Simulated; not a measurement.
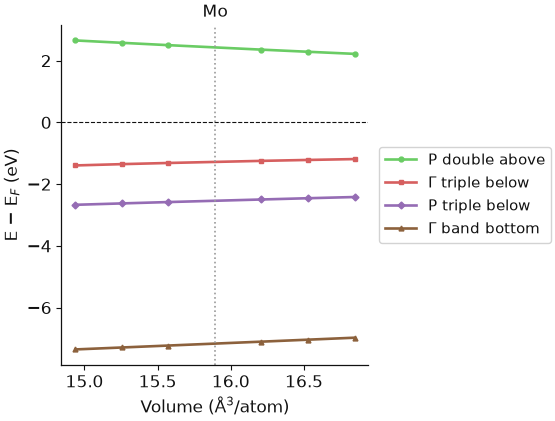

Levels at named k points against volume, from the Fermi level of each run. Each is named by its point, its degeneracy (spin aside) and its side of the Fermi level at the middle volume, where it is the nearest level on that side; the band bottom is the lowest valence level above the core-like shells. One run is left out (dotted line).

System: bcc Mo, space group Im-3m, 1 atom in the primitive cell. The cell is scaled at fixed shape and fractional positions; at the middle volume, cubic a = 3.168 Å. PBEsol, built-in PAW, no spin polarisation, no spin-orbit coupling, 12×12×12 k mesh, 420 eV cutoff, Fermi-Dirac smearing of 0.05 eV.

| volume | P double above (eV) | Γ triple below (eV) | P triple below (eV) | Γ band bottom (eV) |
| --- | --- | --- | --- | --- |
| 14.94 Å³/atom | 2.65 | −1.39 | −2.67 | −7.35 |
| 15.26 Å³/atom | 2.58 | −1.35 | −2.62 | −7.29 |
| 15.57 Å³/atom | 2.50 | −1.31 | −2.58 | −7.23 |
| 16.21 Å³/atom | 2.36 | −1.25 | −2.50 | −7.10 |
| 16.53 Å³/atom | 2.29 | −1.22 | −2.46 | −7.04 |
| 16.85 Å³/atom | 2.22 | −1.19 | −2.42 | −6.97 |

> Estimate the levels at 15.89 Å³/atom.

Fits against the logarithm of the volume give +2.43 eV for P double above, −1.28 eV for Γ triple below, −2.54 eV for P triple below and −7.16 eV for Γ band bottom. The run gives +2.43, −1.28, −2.54 and −7.17 eV; the largest miss is under 0.01 eV.

> How does the occupied bandwidth scale with volume?

The Fermi level lies 7.35 eV above the band bottom at the smallest volume and 6.97 eV at the largest, a power law of about V^−0.44.

The PAW data sets were made with another functional. The Fermi level is that of this mesh and smearing. The pressure runs from 8 to −22 GPa along the series.

Cost: 7 timed runs behind this (PBEsol single point) took 0.68 to 0.86 s of wall time each (median 0.84 s), on 2 threads of Arm Neoverse V1. Launch command: `dft run input.yaml --threads 2 --pin off --max-ram 5632MiB --backend cpu --events-out ev --progress --plain --runs-dir out`. The hosts were shared with other jobs. The program was a development build.
